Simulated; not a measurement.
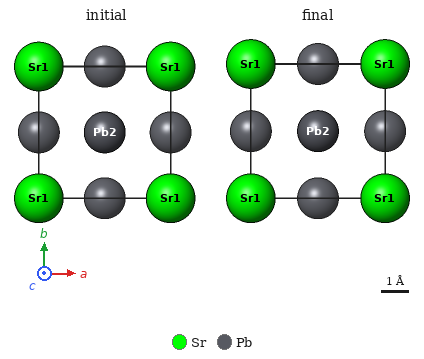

The structure of crystalline SrPb3 (built on the database_123 type) before (left) and after (right) a relaxation, at one scale.

Style: spheres-only. Shown: the cell of the calculation, along the c axis.

Case: structure reported for this formula (P4/mmm, No. 123).

All numbers below come from DFT PBE, scalar-relativistic, plane waves, PAW. Set-up: plane-wave cutoff 420 eV; k-point mesh 10 × 10 × 10; occupations gaussian; smearing width 0.1 eV; no spin polarisation; cell and atoms relaxed; force threshold 0.01 eV/Å; at most 80 steps.

> What changed between the two?

No atom moves by more than 0.005 Å relative to the cell. The drawn cell changes as follows: a = b 4.955 → 5.050 Å (+1.9 %), c 5.025 → 5.051 Å (+0.5 %); the volume changes by +4.4 %. Among the contacts that change: Pb–Pb 3.504 → 3.571 Å, Pb–Sr 3.504 → 3.571 Å, Pb–Sr 3.529 → 3.571 Å, Pb–Pb 3.529 → 3.571 Å. The space group (tolerance 0.01 Å) goes from P4/mmm (No. 123) to Pm-3m (No. 221). After 3 accepted moves (4 points after the start) the energy has fallen by 29.1 meV per cell of the calculation. All forces vanish by symmetry, so only the cell relaxes. Pressure: 1.69 GPa at the start and 0.01 GPa at the end. At 1 point the geometry stayed and the basis and grid were re-selected for the new cell (energy shift of 0.6 meV per cell of the calculation at most each time). Cost: 5 min on 1 thread of AMD EPYC (Zen 3), with other jobs on the host, peak memory 0.67 GiB.
